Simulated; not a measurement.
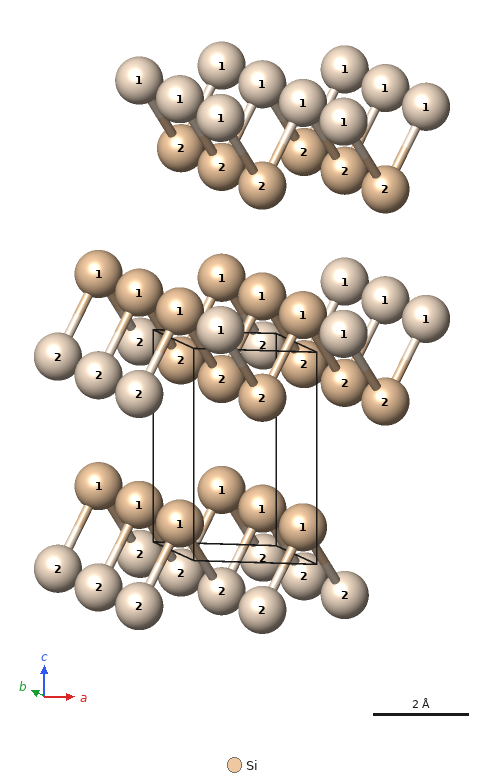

Figure 1. The structure as given in the input (ball-and-stick view of the cell of the calculation, repeated 2 × 3 × 2, seen slightly off an axis; neighbours outside the cell are drawn fainter; atoms are numbered from 1 in the order of the input). An atom can appear more than once, as a periodic image.

# Si: single-point calculation

Si (2 atoms in the cell), computed with DFT LDA, scalar-relativistic, plane waves, PAW, no spin polarisation.

The structure derives from a Materials Project entry. It belongs to a series of runs on one base structure; here: atom 1 (Si) moved by (-0.600, -0.600) A along x and z. Figures and captions count atoms from 1; the log counts them from 0 in places.

## Output
```
Engine: dft, x86_64-unknown-linux-gnu
Pseudopotentials: kind: paw
Pseudopotential: Si, paw, valence charge 4, recommended cutoff 420 eV (normal), Si.paw
Functional definition: SPW92
  exchange = slater_x
  correlation = pw_c
Crystal: 2 atoms, lattice volume = 27.644 Å³
Basis set: ecut = 420 eV, 549 PW (Γ)
Bands: 8, of which v1, the nominal top of the filled ones, is band 4 counted from 1 (3 counted from 0)
Symmetry: 2 space group operations
Space group: P-1 (ITA 2), of the structure as read, at distance tolerance 3.0e-5 Å
k-points: 4036 of 8064
Non-local potential: Si, projectors of the file, l = 0: 2, l = 1: 2, l = 2: 2
PAW form: soft (Blöchl's): semilocal exchange-correlation on the pseudo side does not see the compensation charge
PAW frozen core: Si, regenerated for the run's functional, and the local potential with it (the file was generated under x = pbe(κ = 0.804, μ = 0.2195149727645171), c = pbe(β = 0.06672455060314922))
PAW one-centre angular grid: Si, 110 points (default); XC on 64 Gauss nodes
Initial density: superposition of atomic densities (neutral atoms: chi_scale 0, normalization atom), corrected by the library's trained network
Initial wavefunctions: pseudopotential atomic-orbital guess
Functional: x = slater, c = lda
SCF iter   1: F=—  HF=-1214.920420 eV  |F-HF|=—  |Δ(HF+E_count)|=         —  Δρ=5.49e-3  dr2=6.32e-3  ethr=1.77e-3  ⟨swp⟩=5.1  Hψ=264668  notcnv=0
preconditioner: auto → none  [metal: Δε(μ)=0.004 eV  Ē_g=10.697 eV  σ=0.150 eV  W_gap=0.01  n_scr=2 (ndim 8)  ℏωp=20.0 eV  f_vac=0.000  D(μ)=0.80/eV (n_scr^D=2)  sad-step TF]
SCF iter   2: F=—  HF=-1214.918722 eV  |F-HF|=—  |Δ(HF+E_count)|=   1.70e-3  Δρ=3.20e-3  dr2=2.35e-3  ethr=7.90e-5  ⟨swp⟩=1.0  Hψ=64695  notcnv=0
SCF iter   3: F=—  HF=-1214.917920 eV  |F-HF|=—  |Δ(HF+E_count)|=   8.02e-4  Δρ=7.53e-4  dr2=4.99e-4  ethr=2.94e-5  ⟨swp⟩=2.5  Hψ=45239  notcnv=0
SCF iter   4: F=—  HF=-1214.917787 eV  |F-HF|=—  |Δ(HF+E_count)|=   1.33e-4  Δρ=2.25e-4  dr2=1.13e-5  ethr=6.24e-6  ⟨swp⟩=2.1  Hψ=40207  notcnv=0
SCF iter   5: F=—  HF=-1214.917782 eV  |F-HF|=—  |Δ(HF+E_count)|=   4.87e-6  Δρ=1.10e-4  dr2=4.66e-6  ethr=1.42e-7  ⟨swp⟩=2.1  Hψ=47363  notcnv=0
SCF iter   6: F=—  HF=-1214.917780 eV  |F-HF|=—  |Δ(HF+E_count)|=   1.42e-6  Δρ=3.97e-5  dr2=7.28e-7  ethr=5.82e-8  ⟨swp⟩=1.1  Hψ=32469  notcnv=0
SCF iter   7: F=-1214.917780 eV  HF=-1214.917780 eV  |F-HF|=1.68e-9  |Δ(HF+E_count)|=   2.24e-7  Δρ=1.79e-6  dr2=2.06e-9  ethr=1.25e-9  ⟨swp⟩=7.6  Hψ=200276  notcnv=0
SCF 1 converged in 7 iterations: F = -1214.917780 eV  dr2 = 2.06e-9
  greatest PAW one-centre occupation: 0.699 electrons in one spin orbital (limit 2), on the Si atom at site 1 (counted from 0), in its partial waves of l = 0
```

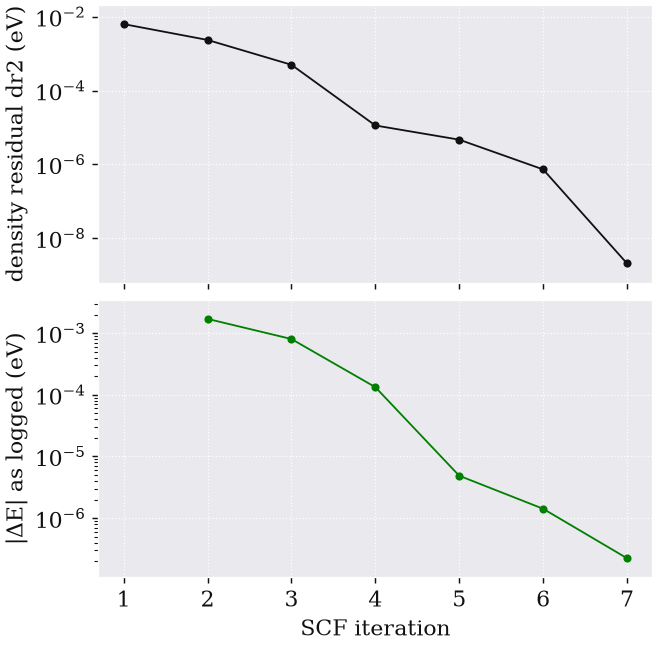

Figure 2. Convergence of the self-consistent field: density residual dr2 and size of the energy change against the SCF iteration. The residual falls at every step.

```
SCF converged after 7 iterations
Free energy (F): -1214.917780 eV
Harris-Foulkes:  -1214.917780 eV  (|F-HF|=1.68e-9)
Internal energy: -1214.908711 eV  (E = F + TS)
E sigma→0 (E₀):  -1214.913245 eV
Entropy (-TS):   -0.009070 eV (-4.535 meV/atom)
Fermi energy:    10.694269 eV
--- Per-component energies (eV) ---
  E_band       = 37.693218
  E_kinetic    = 90.517701
  E_local      = -30.460523  (includes V_loc(G=0)·N_el)
  E_nonlocal   = 56.355141
  E_hartree    = 13.483138
  E_xc         = -114.434199
  E_vxc        = -100.262863  (∫ρ·V_xc dr)
  E_paw        = -972.011370  (= ΣΔE_a)
  E_vpaw       = -5.422249  (= ΣTr[D̂ρ^β])
  E_aug_tail   = 0.000013  (compensation charges beyond the density's cutoff)
  E_ewald      = -258.527272
  E_core_change = 0.168661  (= ΣΔE_core)
  E_smearing   = -0.009070  (= −TS)
  E_closure    = 0.000000  (closes the sum)
  Σ components = -1214.917780   (vs F -1214.917780, Δ=0.00e0)
--- Forces (eV/Å), atoms counted from 1 ---
  atom   1  Si     1.79847456     1.66512478     7.15108595
  atom   2  Si    -1.79847456    -1.66512478    -7.15108595
  max |Σ_I F_I| component: 0.00e0 eV/Å
--- Stress (GPa, compression-positive) ---
       15.944476      11.164650      20.454143
       11.164650      21.107389      18.949268
       20.454144      18.949268      58.417273
  P = ⅓ Tr σ = 31.8230 GPa (318.230 kbar)
--- Band table (eV; the first three rows and the last of 4036) ---
  k-point 0: bands = ["-4.9598", "2.7385", "4.5134", "17.7029", "19.2887", "19.9067", "20.2399", "21.6778"]
  k-point 1: bands = ["-4.9423", "2.4154", "4.9116", "17.6751", "19.2957", "19.6256", "20.2961", "21.6293"]
  k-point 2: bands = ["-4.8919", "1.8177", "5.7355", "17.5280", "18.9482", "19.3371", "20.3648", "21.4767"]
  k-point 4035: bands = ["1.3850", "2.8262", "6.2760", "7.0309", "13.4237", "15.4337", "15.6680", "18.0563"]
```

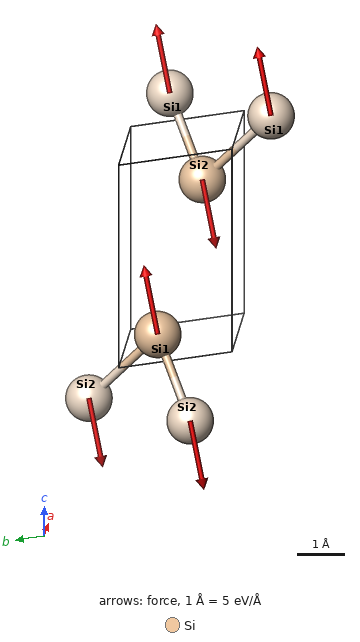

Figure 3. Forces on the atoms as red arrows (ball-and-stick view of the cell of the calculation, seen at an oblique angle; neighbours outside the cell are drawn fainter; atoms are numbered from 1 in the order of the input). The largest act on Si1, Si2 (7.56 eV/Å). The geometry is not a stationary point of this energy.

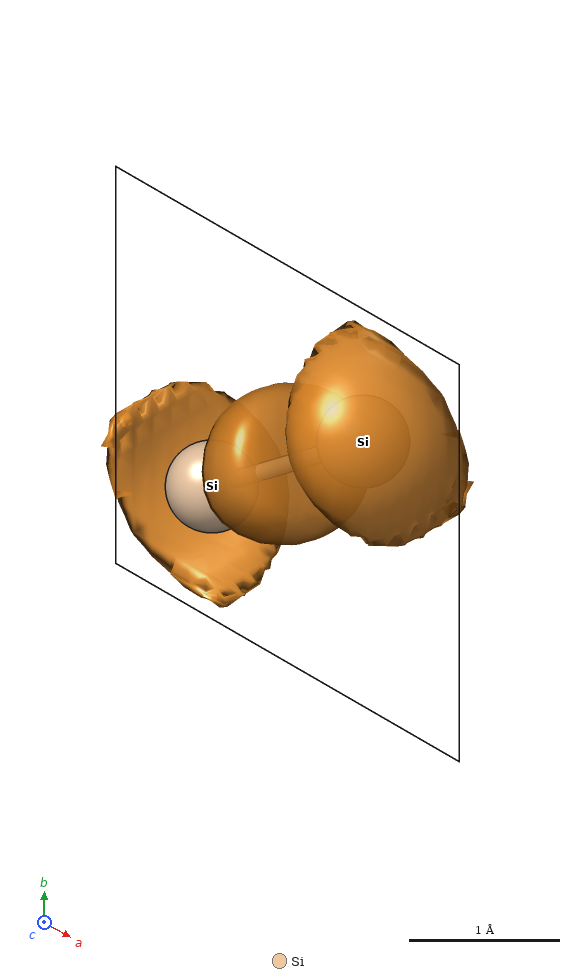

Figure 4. Isosurface of the ELF at 0.75 (orange), seen along the c axis. Core shells and regions of very low density are left out. Sticks mark near contacts. The outline is the cell set on symmetry axes. Values along some short contacts: The plotted fields are those of the smooth pseudo-waves, so they aren't physical inside the PAW spheres.

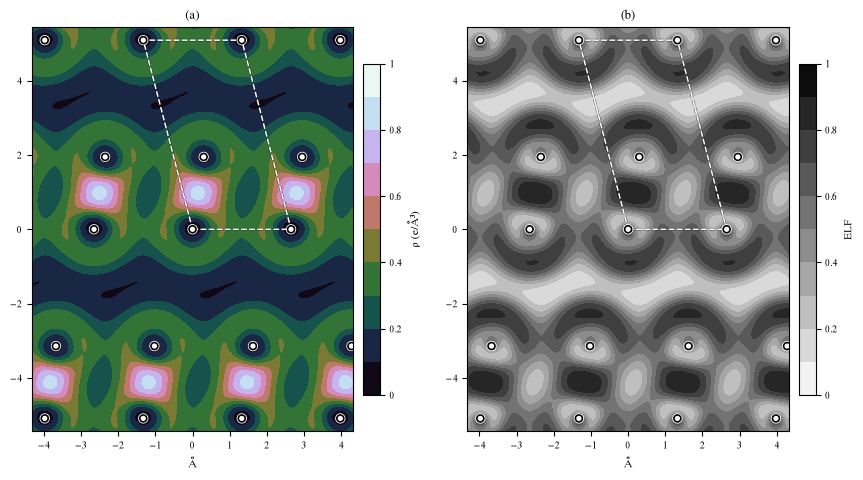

Figure 5. (a) valence electron density; (b) electron localisation function on the (101̄) plane of the conventional cell. Circles mark the nuclei in the plane (Si). The section cuts through Si sites. Away from the nuclei the density in this plane falls to 0.1 e/Å³ at its lowest.

The run was set up as follows.

## Input
```yaml
crystal:
  lattice:
    - [2.6510666862, 0.0, 0.0]
    - [-1.3255333431, 2.2958910974, 0.0]
    - [0.0, 0.0, 4.5417424135]
  atoms:
    - { symbol: Si, position: [0.1070093396, 0.6666666667, 0.1178921116] }
    - { symbol: Si, position: [0.6666666667, 0.3333333333, 0.75] }
basis:
  ecutwfc: 420
kpoints:
  mp_grid: { grid: [24, 24, 14] }
hamiltonian:
  xc: lda
scf:
  occupations: { method: gaussian, width: 0.15 }
output:
  forces: true
  stress: true
  eigenvalues: true
  write_density: true
  write_potential: true
  elf: true
  volumetric_format: npy
```

Launch command:
```bash
dft run input.yaml --threads 2 --pin off --max-ram 5120MiB --backend cpu --events-out ev --progress --plain --runs-dir out
```

## Results in brief

- outcome: converged
- space group (tolerance 0.01 Å): P-1 (2)
- electrons treated: 8
- free energy: −1214.9178 eV
- Fermi energy: 10.694 eV
- gap on the k-point mesh: none (metallic)
- pressure: 31.82 GPa
- largest force (length of the vector): 7.559 eV/Å
- hardware: 2 threads of Intel Xeon @ 2.50GHz (Skylake/Cascade Lake), 32 GiB of memory available, shared host
- wall time: 41 s (CPU time 80 s)
- peak memory: 1.2 GiB
